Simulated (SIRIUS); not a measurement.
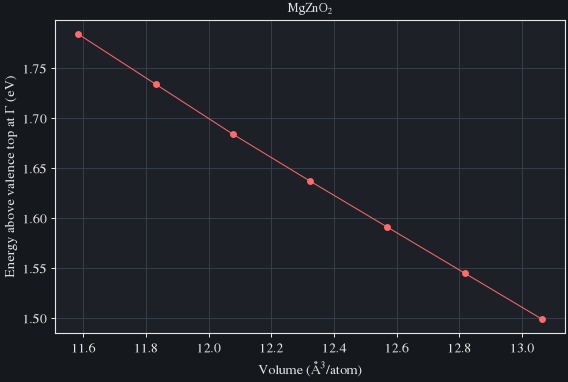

Lowest conduction level at Γ, counted from the valence-band top at Γ.

System: MgZnO$_{2}$, space group P3m1, 4 atoms in the cell. The cell is scaled at fixed shape and fractional positions. At 12.32 Å³/atom, a = 3.306 Å, c = 5.209 Å (hexagonal axes). Computed with SIRIUS 7.12.0: PBEsol, all-electron FP-LAPW, no spin polarisation, no spin-orbit coupling, 9×9×5 k mesh.

### How does this level move from 11.58 Å³/atom to 13.06 Å³/atom?

Γ falls by 0.28 eV.

### What is the deformation potential dE/d ln V?

A straight line against ln V has a slope of −2.4 eV at Γ.

The values:
| volume | Γ (eV) |
| --- | --- |
| 11.58 Å³/atom | 1.78 |
| 11.83 Å³/atom | 1.73 |
| 12.08 Å³/atom | 1.68 |
| 12.32 Å³/atom | 1.64 |
| 12.57 Å³/atom | 1.59 |
| 12.82 Å³/atom | 1.54 |
| 13.06 Å³/atom | 1.50 |

LDA, GGA and most meta-GGA functionals understate gaps. The cell comes from a database of computed structures, and whether it is the stable form of this composition wasn't checked.

Wall time of the runs with 4 atoms in the input: PBEsol equation of state (6 runs), 4.9 to 5.7 min each; PBEsol single point, 5.6 min. They ran on 2 threads of Arm Neoverse V2. The times give a sense of scale, and aren't a controlled comparison. The hosts were shared with other jobs, which can slow a run.
